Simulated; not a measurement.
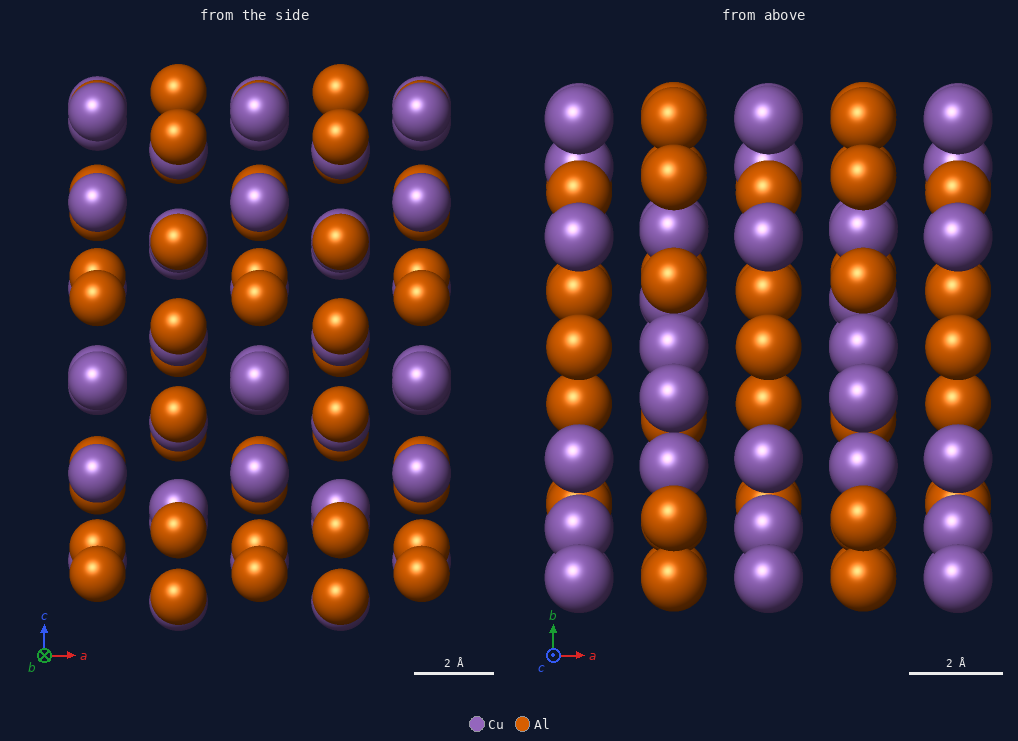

A spheres-only picture of a periodic slab, seen from the side and from above. The surface normal points up in side views; the vacuum is left out. 2×1 cells are drawn in the plane, with atoms at the edges repeated.

The cell holds 20 Al, 20 Cu. The slab was cut from bulk AlCu (C2/m).

**How far apart are the outermost atoms along the normal?**

About 13 Å from the lowest to the highest atom.

**Name the surface by its Miller indices.**

(1 0 -1).

Setup: DFT PBE, scalar-relativistic, plane waves, PAW; an energy cutoff of 420 eV, Brillouin-zone sampling on a 9×4×1 mesh, Gaussian smearing of 0.1 eV, no spin polarisation.

**What is the work function on either side?**

4.31 eV at the top and 4.37 eV at the bottom.

Provenance: a structure based on an entry of the Crystallography Open Database, from which, or from its relaxed cell, a slab was cut. The atoms were relaxed in a fixed cell with DFT PBE, scalar-relativistic, plane waves, PAW.

Cost: the PBE relaxation behind this (40 atoms in its input) needed 37 min (wall time) on 4 threads of Arm Neoverse V2, with a peak memory of 6.7 GiB. The host was shared, and the program was a development build.
